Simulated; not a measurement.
## Ge: geometry relaxation

The run: geometry relaxation of Ge (P6₃/mmc, 4 atoms in the cell). Method and program: DFT PBE, scalar-relativistic, plane waves, PAW, no spin polarisation.

The structure derives from a Materials Project entry. Figures and captions count atoms from 1; the log counts them from 0 in places.

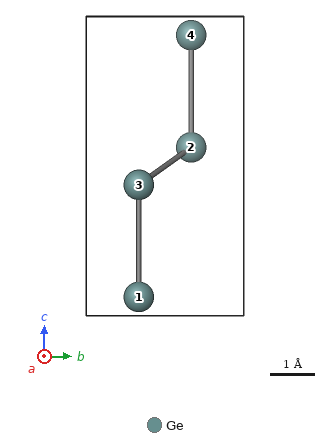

Fig. 1: The structure as given in the input (ball-and-stick view of the cell of the calculation, along the a axis; atoms are numbered from 1 in the order of the input).

Results in brief

| quantity | value |
| --- | --- |
| outcome | converged |
| space group (tolerance 0.01 Å) | P6₃/mmc (194) |
| electrons treated | 56 |
| free energy | −17179.7177 eV |
| Fermi energy | 6.768 eV |
| gap on the k-point mesh | none (metallic) |
| pressure | −4.51 GPa |
| final volume | 105.00 Å³ |
| largest force (length of the vector) at the end | under 0.001 eV/Å |
| final cell | a = 4.191 Å, b = 4.191 Å, c = 6.904 Å, α = 90.00°, β = 90.00°, γ = 120.00° |
| hardware | 1 thread of AMD EPYC (Zen 3), 192 GiB of memory available, shared host |
| wall time | 41 s |
| peak memory | 0.55 GiB |

Input file
```yaml
crystal:
  lattice:
    - [4.1901459463, 0.0, 0.0]
    - [-2.0950729732, 3.6287728351, 0.0]
    - [0.0, 0.0, 6.9052948007]
  atoms:
    - { symbol: Ge, position: [0.6666666667, 0.3333333333, 0.0626051574] }
    - { symbol: Ge, position: [0.3333333333, 0.6666666667, 0.5626051574] }
    - { symbol: Ge, position: [0.6666666667, 0.3333333333, 0.4373948426] }
    - { symbol: Ge, position: [0.3333333333, 0.6666666667, 0.9373948426] }
basis:
  ecutwfc: 420
kpoints:
  mp_grid: { grid: [12, 12, 6] }
hamiltonian:
  xc: pbe
scf:
  occupations: { method: gaussian, width: 0.1 }
output:
  forces: true
  stress: true
  eigenvalues: true
  write_density: true
  write_potential: true
  elf: true
  volumetric_format: npy
relax:
  adjacent_minimum: "off"
  f_tol: 0.01
  max_steps: 30
  cell: { stress_tol: 0.1, fix: [volume] }
```

Launch command:
```bash
dft run input.yaml --threads 1 --pin off --max-ram 2560MiB --backend cpu --events-out ev --progress --plain --runs-dir out
```

What the program printed
```
Engine: dft, x86_64-unknown-linux-gnu
Pseudopotentials: kind: paw
Pseudopotential: Ge, paw, valence charge 14, recommended cutoff 420 eV (normal), Ge.paw
Functional definition: PBE
  parameter kappa = 0.804
  parameter beta = 0.06672455060314922
  exchange = pbe_x(kappa = kappa, mu = beta*pi^2/3)
  correlation = pbe_c(beta = beta)
Crystal: 4 atoms, lattice volume = 104.996 Å³
Basis set: ecut = 420 eV, 2033 PW (Γ), exchange–correlation on 60×60×96 points (8 copies of the dense FFT grid, shifted against one another)
Bands: 34, of which v1, the nominal top of the filled ones, is band 28 counted from 1 (27 counted from 0)
Symmetry: 24 space group operations
Space group: P63/mmc (ITA 194), of the structure as read, at distance tolerance 4.7e-5 Å
k-points: 76 of 864
Non-local potential: Ge, projectors of the file, l = 0: 2, l = 1: 2, l = 2: 3, l = 3: 1
PAW form: soft (Blöchl's): semilocal exchange-correlation on the pseudo side does not see the compensation charge
PAW one-centre angular grid: Ge, 590 points (default); XC on 64 Gauss nodes
Initial density: superposition of atomic densities (neutral atoms: chi_scale 0, normalization atom), corrected by the library's trained network
Initial wavefunctions: pseudopotential atomic-orbital guess
Functional: x = pbe(κ = 0.804, μ = 0.2195149727645171), c = pbe(β = 0.06672455060314922)
SCF iter   1: F=—  HF=-17179.719091 eV  |F-HF|=—  |Δ(HF+E_count)|=         —  Δρ=1.27e-3  dr2=2.58e-3  ethr=1.77e-3  ⟨swp⟩=5.6  Hψ=9761  notcnv=0
preconditioner: auto → Resta (q_TF=auto, 2.457 Å⁻¹)  ε∞=2.5  [insulator: Δε(μ)=0.134 eV  Ē_g=22.083 eV  σ=0.100 eV  W_gap=0.57  n_scr=22 (ndim 8)  ℏωp=27.1 eV  f_vac=0.109  D(μ)=0.17/eV (n_scr^D=0)  ε∞_Penn≈2.5]
SCF iter   2: F=—  HF=-17179.717496 eV  |F-HF|=—  |Δ(HF+E_count)|=   1.59e-3  Δρ=7.55e-4  dr2=9.01e-4  ethr=4.60e-6  ⟨swp⟩=1.2  Hψ=3223  notcnv=0
SCF iter   3: F=—  HF=-17179.717603 eV  |F-HF|=—  |Δ(HF+E_count)|=   1.07e-4  Δρ=2.07e-4  dr2=2.86e-5  ethr=1.61e-6  ⟨swp⟩=3.0  Hψ=4634  notcnv=0
SCF iter   4: F=—  HF=-17179.717655 eV  |F-HF|=—  |Δ(HF+E_count)|=   5.22e-5  Δρ=6.64e-5  dr2=6.07e-6  ethr=5.11e-8  ⟨swp⟩=2.0  Hψ=4575  notcnv=0
SCF iter   5: F=—  HF=-17179.717666 eV  |F-HF|=—  |Δ(HF+E_count)|=   1.08e-5  Δρ=2.28e-5  dr2=7.32e-7  ethr=1.08e-8  ⟨swp⟩=2.0  Hψ=3098  notcnv=0
SCF iter   6: F=-17179.717668 eV  HF=-17179.717668 eV  |F-HF|=8.43e-8  |Δ(HF+E_count)|=   1.80e-6  Δρ=4.51e-6  dr2=2.69e-8  ethr=1.79e-10  ⟨swp⟩=11.0  Hψ=16620  notcnv=0
SCF 1 converged in 6 iterations: F = -17179.717668 eV  dr2 = 2.69e-8
  greatest PAW one-centre occupation: 0.998 electrons in one spin orbital (limit 2), on the Ge atom at site 3 (counted from 0), in its partial waves of l = 2
relax step   1: F+E_penalty+E_count = -17179.71766818 eV  Δ(F+E_penalty+E_count) = +0.000e0 eV  max|allowed force component| = 1.141e-2 eV/Å  Δτ_max = 0.0000 Å  P = -4.509 GPa  Ω = 104.996 Å³  fix = [volume]  reactions: volume -4.509 GPa  (6 SCF iters, dr2 threshold 1.00e-7 eV, accepted)
Initial density: handed on by an earlier stage of this run
Initial wavefunctions: those handed on with the density
iter 1 solved again at ethr=1.28e-8 eV; its pass at ethr=3.10e-3 eV (dr2=7.19e-6 eV) is discarded
SCF iter   1: F=—  HF=-17179.717601 eV  |F-HF|=—  |Δ(HF+E_count)|=         —  Δρ=1.15e-4  dr2=8.56e-6  ethr=1.28e-8  ⟨swp⟩=2.8  Hψ=11704  notcnv=0
preconditioner: auto → Resta (q_TF=auto, 2.457 Å⁻¹)  ε∞=2.5  [insulator: Δε(μ)=0.133 eV  Ē_g=22.092 eV  σ=0.100 eV  W_gap=0.57  n_scr=22 (ndim 8)  ℏωp=27.1 eV  f_vac=0.100  D(μ)=0.17/eV (n_scr^D=0)  ε∞_Penn≈2.5]
SCF iter   2: F=—  HF=-17179.717663 eV  |F-HF|=—  |Δ(HF+E_count)|=   6.24e-5  Δρ=6.12e-5  dr2=2.49e-6  ethr=1.28e-8  ⟨swp⟩=2.0  Hψ=2910  notcnv=0
SCF iter   3: F=—  HF=-17179.717663 eV  |F-HF|=—  |Δ(HF+E_count)|=   4.80e-7  Δρ=4.53e-6  dr2=2.94e-8  ethr=4.45e-9  ⟨swp⟩=2.0  Hψ=3137  notcnv=0
SCF iter   4: F=-17179.717663 eV  HF=-17179.717663 eV  |F-HF|=3.53e-9  |Δ(HF+E_count)|=   1.49e-8  Δρ=1.69e-6  dr2=2.49e-9  ethr=1.45e-11  ⟨swp⟩=7.8  Hψ=14554  notcnv=0
SCF 2 converged in 4 iterations: F = -17179.717663 eV  dr2 = 2.49e-9
  greatest PAW one-centre occupation: 0.998 electrons in one spin orbital (limit 2), on the Ge atom at site 2 (counted from 0), in its partial waves of l = 2
relax step   2: F+E_penalty+E_count = -17179.71766292 eV  Δ(F+E_penalty+E_count) = +5.261e-6 eV  max|allowed force component| = 9.286e-3 eV/Å  Δτ_max = 0.0016 Å  P = -4.506 GPa  Ω = 104.996 Å³  energy of the carried Pulay correction = +4.503e-16 eV  fix = [volume]  (4 SCF iters, dr2 threshold 8.13e-9 eV, rejected (line search))
iter 1 solved again at ethr=3.66e-9 eV; its pass at ethr=3.10e-3 eV (dr2=2.05e-6 eV) is discarded
SCF iter   1: F=—  HF=-17179.717623 eV  |F-HF|=—  |Δ(HF+E_count)|=         —  Δρ=6.02e-5  dr2=2.70e-6  ethr=3.66e-9  ⟨swp⟩=2.9  Hψ=11734  notcnv=0
preconditioner: auto → Resta (q_TF=auto, 2.457 Å⁻¹)  ε∞=2.5  [insulator: Δε(μ)=0.133 eV  Ē_g=22.092 eV  σ=0.100 eV  W_gap=0.57  n_scr=22 (ndim 8)  ℏωp=27.1 eV  f_vac=0.099  D(μ)=0.17/eV (n_scr^D=0)  ε∞_Penn≈2.5]
SCF iter   2: F=—  HF=-17179.717687 eV  |F-HF|=—  |Δ(HF+E_count)|=   6.40e-5  Δρ=3.23e-5  dr2=7.57e-7  ethr=3.66e-9  ⟨swp⟩=2.0  Hψ=3028  notcnv=0
SCF iter   3: F=—  HF=-17179.717687 eV  |F-HF|=—  |Δ(HF+E_count)|=   1.89e-7  Δρ=3.20e-6  dr2=9.72e-9  ethr=1.35e-9  ⟨swp⟩=2.0  Hψ=3145  notcnv=0
SCF iter   4: F=—  HF=-17179.717687 eV  |F-HF|=—  |Δ(HF+E_count)|=   5.07e-9  Δρ=1.44e-6  dr2=2.50e-9  ethr=1.74e-11  ⟨swp⟩=2.0  Hψ=4715  notcnv=0
SCF iter   5: F=—  HF=-17179.717687 eV  |F-HF|=—  |Δ(HF+E_count)|=  1.24e-10  Δρ=4.46e-7  dr2=2.57e-10  ethr=4.46e-12  ⟨swp⟩=3.0  Hψ=4827  notcnv=0
SCF iter   6: F=-17179.717687 eV  HF=-17179.717687 eV  |F-HF|=1.82e-11  |Δ(HF+E_count)|=  1.02e-10  Δρ=9.31e-8  dr2=9.78e-12  ethr=1.00e-12  ⟨swp⟩=5.3  Hψ=9952  notcnv=0
SCF 3 converged in 6 iterations: F = -17179.717687 eV  dr2 = 9.78e-12
relax step   3: F+E_penalty+E_count = -17179.71768656 eV  Δ(F+E_penalty+E_count) = -1.838e-5 eV  max|allowed force component| = 1.032e-4 eV/Å  Δτ_max = 0.0008 Å  P = -4.508 GPa  Ω = 104.996 Å³  fix = [volume]  reactions: volume -4.508 GPa  (6 SCF iters, accepted)
Initial wavefunctions: pseudopotential atomic-orbital guess (no wavefunctions were taken with the density)
iter 1 solved again at ethr=1.10e-8 eV; its pass at ethr=3.10e-3 eV (dr2=6.16e-6 eV) is discarded
SCF iter   1: F=—  HF=-17179.717622 eV  |F-HF|=—  |Δ(HF+E_count)|=         —  Δρ=6.25e-7  dr2=1.05e-10  ethr=1.10e-8  ⟨swp⟩=3.4  Hψ=17001  notcnv=0
eigensolver tolerance schedule: the retry pair's looser diagonalisation over-reported the residual by 58656.52 of it (diagonalisation noise at 0.26 of the residual, at the tolerance the schedule requests for it); recorded, not acted on — ethr = c·dr2/N_el stays at c = 1.0e-1
SCF iter   2: F=—  HF=-17179.717686 eV  |F-HF|=—  |Δ(HF+E_count)|=   6.36e-5  Δρ=3.67e-7  dr2=3.37e-11  ethr=1.00e-12  ⟨swp⟩=8.7  Hψ=14796  notcnv=0
SCF iter   3: F=-17179.717686 eV  HF=-17179.717686 eV  |F-HF|=1.82e-11  |Δ(HF+E_count)|=  1.46e-11  Δρ=2.47e-7  dr2=1.62e-11  ethr=1.00e-12  ⟨swp⟩=4.0  Hψ=10283  notcnv=0
SCF 4 converged in 3 iterations: F = -17179.717686 eV  dr2 = 1.62e-11
relax step   4: F+E_penalty+E_count = -17179.71768594 eV  Δ(F+E_penalty+E_count) = +6.257e-7 eV  max|allowed force component| = 1.034e-4 eV/Å  Δτ_max = 0.0000 Å  P = -4.508 GPa  Ω = 104.996 Å³  fix = [volume]  reactions: volume -4.508 GPa  stress off target by 1.10e-3 GPa on what of the cell is left free  SCF on the basis re-selected at this cell (its energy is not comparable with the rows above)  (3 SCF iters)
```

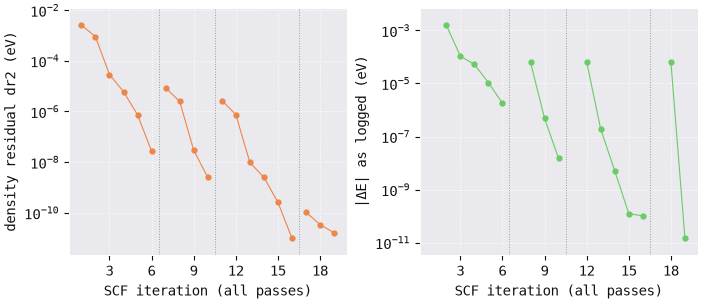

Fig. 2: Convergence of the self-consistent field: density residual dr2 and size of the energy change against the SCF iteration. The dotted lines part the SCF passes of the relaxation: geometry steps, rejected trials and re-solves on a re-selected basis. The passes take 6, 4, 6 and 3 iterations.

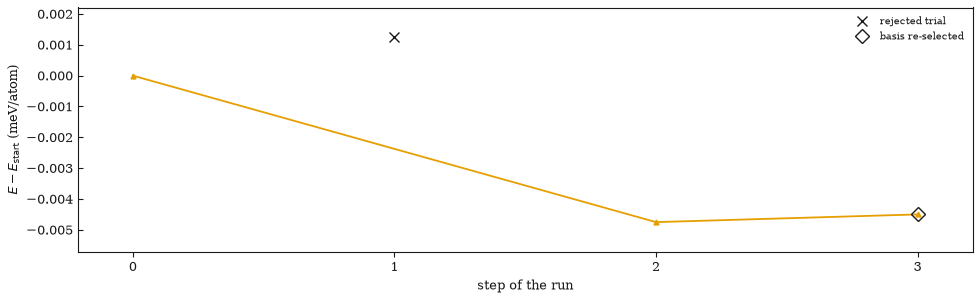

Fig. 3: Progress of the relaxation, step by step (the first geometry is step 0 here and step 1 in the log). The atoms keep their places relative to the cell (all moves are under 0.005 Å). The space group stays P6_3/mmc (No. 194). The energy falls by next to nothing (0.0 meV per atom) in 2 geometry steps. The largest force component goes from 0.011 to 0.0001 eV/Å. The pressure goes from −4.51 to −4.51 GPa. The line search rejected the trial step at point 1 (counted from 0) and went back. A last SCF at the same geometry on a re-selected plane-wave basis shifts the energy by +0.0 meV per atom. (Atoms are counted from 1 in the order of the input.)

```
basis re-selected at this cell: Δ(F+E_penalty+E_count) = +6.257e-7 eV, ΔP = +0.000 GPa vs the last step (what re-selecting the basis moved, of the pressure what is left beyond the Pulay correction that the steps carried, after the strain that the cell walked since its last selection, with what the two solves' SCF thresholds leave and, on support functions, any second-order correction that the steps lacked; it is no measure of the basis error at this ecutwfc). This SCF's stress stands 1.10e-3 GPa from its target on what of the cell is left free (relax.cell.stress_tol is 1.00e-1 GPa) and its largest allowed force component is 1.03e-4 eV/Å (relax.f_tol is 1.00e-2 eV/Å): within both
SCF converged after 3 iterations
Free energy (F): -17179.717686 eV
Harris-Foulkes:  -17179.717686 eV  (|F-HF|=1.82e-11)
Internal energy: -17179.716857 eV  (E = F + TS)
E sigma→0 (E₀):  -17179.717272 eV
Entropy (-TS):   -0.000829 eV (-0.207 meV/atom)
Fermi energy:    6.767511 eV
--- Per-component energies (eV) ---
  E_band       = -686.858875
  E_kinetic    = 438.893741
  E_local      = -10313.878370  (includes V_loc(G=0)·N_el)
  E_nonlocal   = 1670.218772
  E_hartree    = 4509.264837
  E_xc         = -298.893734
  E_vxc        = -253.785209  (∫ρ·V_xc dr)
  E_paw        = -8076.817485  (= ΣΔE_a)
  E_vpaw       = -1246.838550  (= ΣTr[D̂ρ^β])
  E_aug_tail   = 0.001073  (compensation charges beyond the density's cutoff)
  E_ewald      = -5108.505691
  E_smearing   = -0.000829  (= −TS)
  E_closure    = 0.000000  (closes the sum)
  Σ components = -17179.717686   (vs F -17179.717686, Δ=0.00e0)
--- Forces (eV/Å), atoms counted from 1 ---
  atom   1  Ge     0.00000000    -0.00000000    -0.00010340
  atom   2  Ge    -0.00000000     0.00000000    -0.00010340
  atom   3  Ge     0.00000000    -0.00000000     0.00010340
  atom   4  Ge    -0.00000000     0.00000000     0.00010340
  max |Σ_I F_I| component: 1.85e-17 eV/Å
--- Stress (GPa, compression-positive) ---
       -4.508227       0.000000       0.000000
        0.000000      -4.508227       0.000000
        0.000000       0.000000      -4.506582
  P = ⅓ Tr σ = -4.5077 GPa (-45.077 kbar)
--- Band table (eV; the first three rows and the last of 76) ---
  k-point 0: bands = ["-17.9126", "-17.9126", "-17.8873", "-17.8873", "-17.8863", "-17.8748", "-17.8676", "-17.8676", "-17.8331", "-17.8331", "-17.7499", "-17.7499", "-17.7377", "-17.7249", "-17.7224", "-17.7224", "-17.7160", "-17.7160", "-17.6920", "-17.6920", "-4.9861", "-3.2599", "-0.2274", "5.5264", "5.5264", "5.5810", "6.3707", "6.6986", "6.8784", "6.8784", "9.0478", "9.0478", "9.4249", "11.0547"]
  k-point 1: bands = ["-17.9113", "-17.9113", "-17.8901", "-17.8901", "-17.8854", "-17.8754", "-17.8645", "-17.8645", "-17.8354", "-17.8354", "-17.7480", "-17.7480", "-17.7370", "-17.7259", "-17.7256", "-17.7256", "-17.7127", "-17.7127", "-17.6932", "-17.6932", "-4.9131", "-3.4720", "0.1284", "4.6933", "5.5901", "5.5901", "6.4529", "6.7346", "6.7346", "7.2866", "9.2019", "9.2019", "9.4922", "10.8936"]
  k-point 2: bands = ["-17.9077", "-17.9077", "-17.8961", "-17.8961", "-17.8830", "-17.8772", "-17.8576", "-17.8576", "-17.8415", "-17.8415", "-17.7432", "-17.7432", "-17.7350", "-17.7311", "-17.7311", "-17.7285", "-17.7071", "-17.7071", "-17.6965", "-17.6965", "-4.6976", "-3.9125", "0.9947", "3.3937", "5.7754", "5.7754", "6.4116", "6.4116", "6.6924", "7.4105", "9.5704", "9.5704", "10.2391", "10.5023"]
  k-point 75: bands = ["-17.9246", "-17.9246", "-17.9081", "-17.9081", "-17.8608", "-17.8608", "-17.8178", "-17.8178", "-17.8019", "-17.8019", "-17.7899", "-17.7899", "-17.7675", "-17.7675", "-17.7450", "-17.7450", "-17.6934", "-17.6934", "-17.6761", "-17.6761", "-2.3405", "-2.3405", "-0.9160", "-0.9160", "3.1970", "3.1970", "5.0832", "5.0832", "7.8737", "7.8737", "10.9490", "10.9490", "12.0804", "12.0804"]
--- Relaxed structure (3 steps of the walk, 2 accepted, 1 SCFs on fresh bases) ---
  F+E_penalty+E_count = -17179.71768594 eV   max|allowed force component| = 1.034e-4 eV/Å   (the final SCF, on the basis selected at the relaxed cell)
  cell:  # Å, volume = 104.9956 Å³
    - [4.1906638241355685, 2.8871051143193904e-11, 0.0]
    - [-2.0953319120927874, 3.6292213304074097, 0.0]
    - [0.0, 0.0, 6.9035882080686575]
  atoms:
    - { symbol: Ge, position: [0.6666666666666666, 0.3333333333333333, 0.062490481426317364] }
    - { symbol: Ge, position: [0.3333333333333333, 0.6666666666666666, 0.5624904814263173] }
    - { symbol: Ge, position: [0.6666666666666666, 0.3333333333333333, 0.43750951857368253] }
    - { symbol: Ge, position: [0.3333333333333333, 0.6666666666666666, 0.9375095185736825] }
```

Trajectory as extended XYZ (Å, eV, eV/Å), 4 frames, from step=1 to step=4
```
4
Lattice="4.1901 0.0000 0.0000 -2.0951 3.6288 0.0000 0.0000 0.0000 6.9053" Properties=species:S:1:pos:R:3:forces:R:3 step=1 energy=-17179.71767 pressure_GPa=-4.51
Ge    2.0951    1.2096    0.4323    0.0000   0.0000  -0.0114
Ge    0.0000    2.4192    3.8850    0.0000   0.0000  -0.0114
Ge    2.0951    1.2096    3.0203    0.0000   0.0000   0.0114
Ge    0.0000    2.4192    6.4730    0.0000   0.0000   0.0114
4
Lattice="4.1917 0.0000 0.0000 -2.0959 3.6301 0.0000 0.0000 0.0000 6.9001" Properties=species:S:1:pos:R:3:forces:R:3 step=2 energy=-17179.71766 pressure_GPa=-4.51 accepted=F
Ge    2.0959    1.2100    0.4304    0.0000   0.0000   0.0093
Ge    0.0000    2.4201    3.8804    0.0000   0.0000   0.0093
Ge    2.0959    1.2100    3.0197    0.0000   0.0000  -0.0093
Ge    0.0000    2.4201    6.4697    0.0000   0.0000  -0.0093
4
Lattice="4.1907 0.0000 0.0000 -2.0953 3.6292 0.0000 0.0000 0.0000 6.9036" Properties=species:S:1:pos:R:3:forces:R:3 step=3 energy=-17179.71769 pressure_GPa=-4.51
Ge    2.0953    1.2097    0.4314    0.0000   0.0000  -0.0001
Ge    0.0000    2.4195    3.8832    0.0000   0.0000  -0.0001
Ge    2.0953    1.2097    3.0204    0.0000   0.0000   0.0001
Ge    0.0000    2.4195    6.4722    0.0000   0.0000   0.0001
4
Lattice="4.1907 0.0000 0.0000 -2.0953 3.6292 0.0000 0.0000 0.0000 6.9036" Properties=species:S:1:pos:R:3:forces:R:3 step=4 energy=-17179.71769 pressure_GPa=-4.51
Ge    2.0953    1.2097    0.4314    0.0000   0.0000  -0.0001
Ge    0.0000    2.4195    3.8832    0.0000   0.0000  -0.0001
Ge    2.0953    1.2097    3.0204    0.0000   0.0000   0.0001
Ge    0.0000    2.4195    6.4722    0.0000   0.0000   0.0001
```

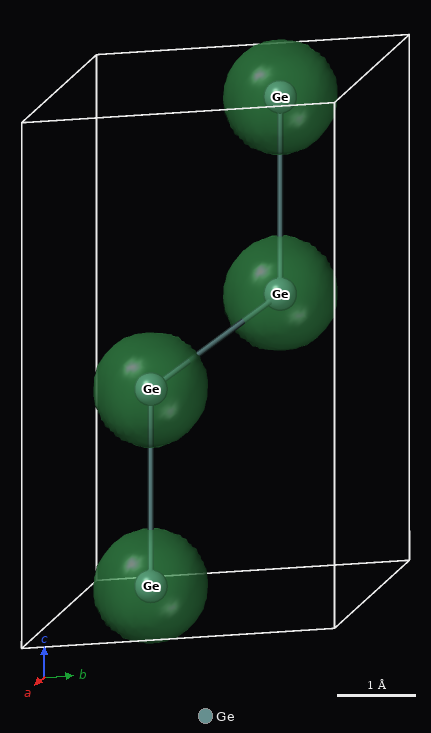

Fig. 4: Isosurface of the valence pseudo-density at 1 e/Å³ (green), seen slightly off an axis. Sticks mark near contacts. The outline is the cell set on symmetry axes. At this value the density breaks into separate islands; it holds about 70 % of the electrons treated as valence (semicore included). It is pinched off along the Ge–Ge (2.57 Å) contacts. On the grid the lowest density along these lines, outside the cores, is 0.42 e/Å³ (Ge–Ge, 2.57 Å). In a PAW calculation such maps are meaningful between the atoms, not at the nuclei.

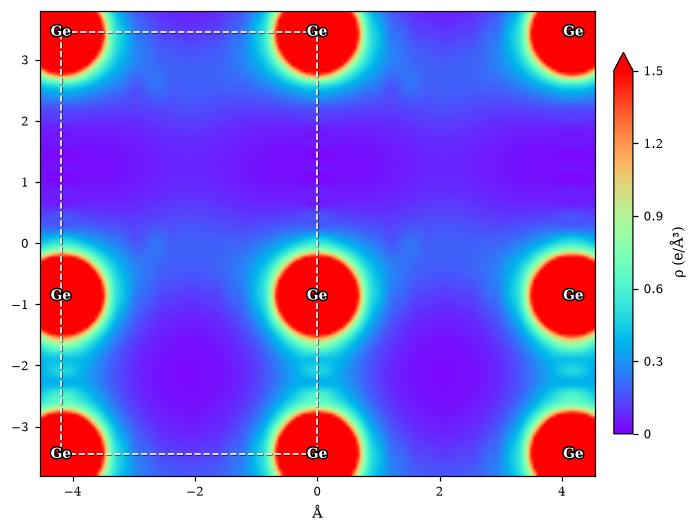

Fig. 5: Valence charge density (pseudo) on the (100) plane of the conventional cell. The plane passes through Ge nuclei. Ge–Ge (2.59 Å): ρ at the midpoint is about 0.46 e/Å³, with its minimum of 0.36 e/Å³ about 1.2 Å from Ge. Away from the nuclei the density in this plane falls to 0.01 e/Å³ at its lowest.

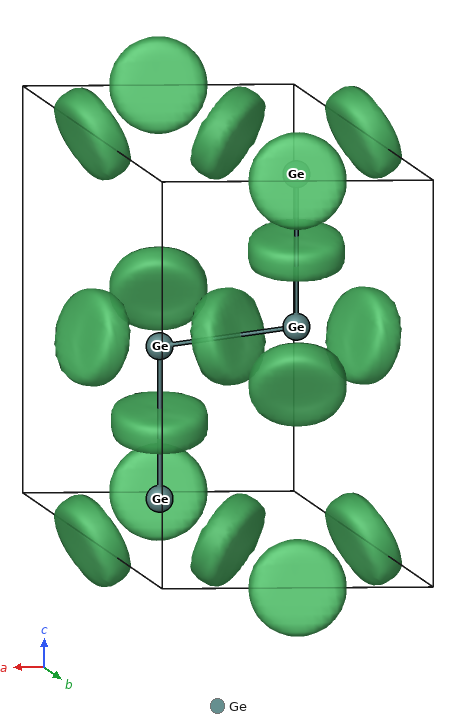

Fig. 6: Isosurface of the ELF at 0.6 (green), seen at an oblique angle. Core shells and regions of very low density are left out. Sticks mark near contacts. The outline is the cell set on symmetry axes.
